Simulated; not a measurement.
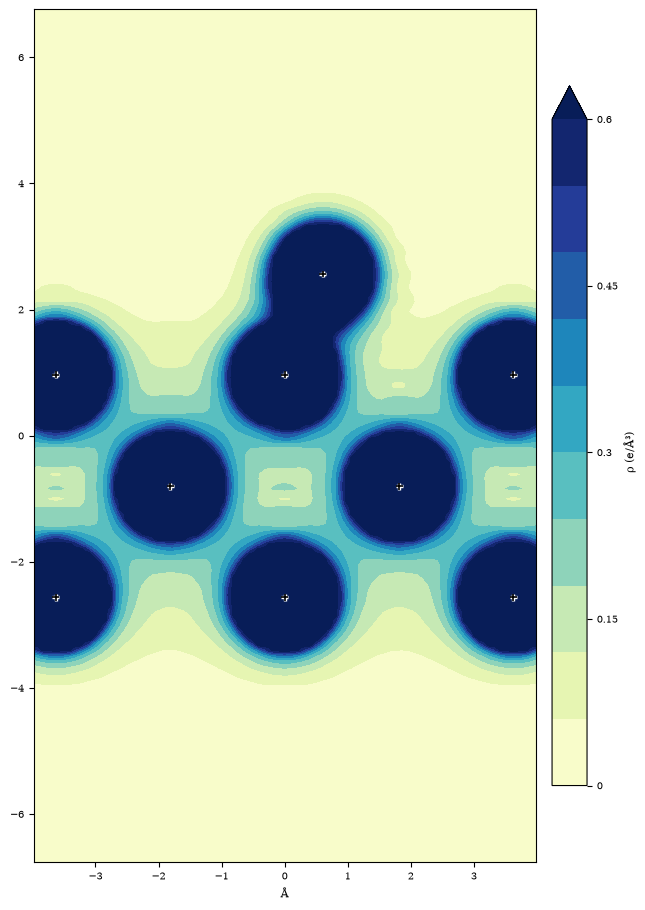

The valence electron density on a plane through atoms (crosses mark nuclei in the plane).

Method: DFT PBE, scalar-relativistic, plane waves, PAW.

Candidates:
A. Cu12O (slab), a = 5.13 Å, b = 5.13 Å, c = 19.03 Å, α = 90.00°, β = 90.00°, γ = 90.00°. A point of a scan over the structure, not its minimum; not relaxed (largest force 0.9 eV/Å); computed without spin polarisation; PAW files of the earlier set (soft_1).
B. BN, a = 2.55 Å, b = 2.55 Å, c = 4.22 Å, α = 90.00°, β = 90.00°, γ = 120.00°. Space group P6₃mc; a cell that goes back to a database of computed crystals (as listed there, or changed since), not necessarily the ambient phase; PAW files of the earlier set (soft_1).

**Which candidate gave the map?**

Candidate A: Cu12O on the (11̄0) plane of the calculation cell, a cut from vacuum to vacuum, which holds Cu and O. Cu–O (1.71 Å): the density is about 1.2 e/Å³ at the midpoint.

Wall time of the runs: PBE cell relaxation (4 atoms), 2.7 s on 4 threads of Intel Xeon 6975P-C (Granite Rapids); PBE relaxation (13 atoms), 94 s on 4 threads of Arm Neoverse V1. Each time covers all that its run computed. The hosts were shared, so the times are rough. The program was a development build.
